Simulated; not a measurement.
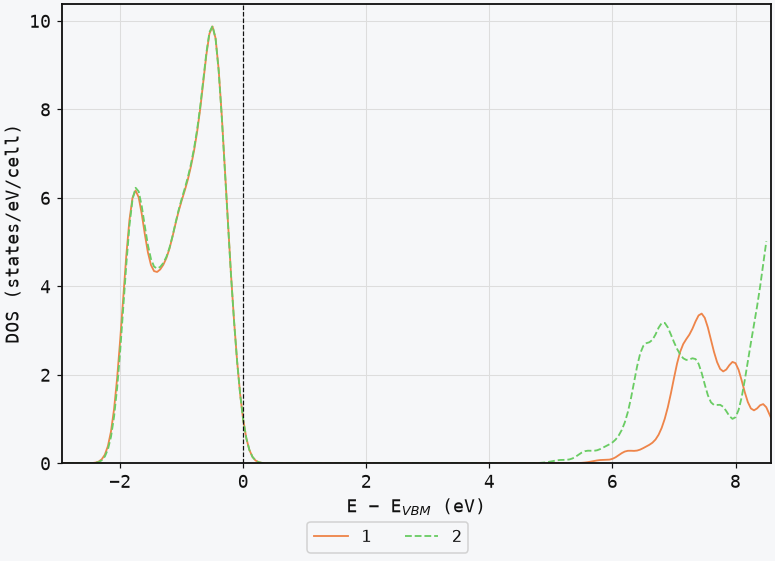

Total densities of states of LiBr, space group P6_3mc, 4 atoms in the cell, by two methods on the same cell. The curves are built from the levels of the k mesh with Gaussians 0.3 eV wide, which also blur the band edges. Each is counted from its own valence-band top.

> Which curve is which? The methods: r2SCAN, PBE.

1 is r2SCAN; 2 is PBE. r2SCAN gives a gap of 5.64 eV and PBE gives a gap of 4.98 eV.

Settings. r2SCAN: DFT, r2SCAN, plane waves, PAW, no spin polarisation, 12×12×4 k mesh, 500 eV cutoff. PBE: DFT, PBE, plane waves, PAW, no spin polarisation, 12×12×4 k mesh, 420 eV cutoff.

Cost: of two timed runs behind this (inputs of 4 atoms), the shorter took 4.3 s of wall time and the longer 8.9 s, on 4 threads of Arm Neoverse V1. The hosts were shared with other jobs. The program was a development build.
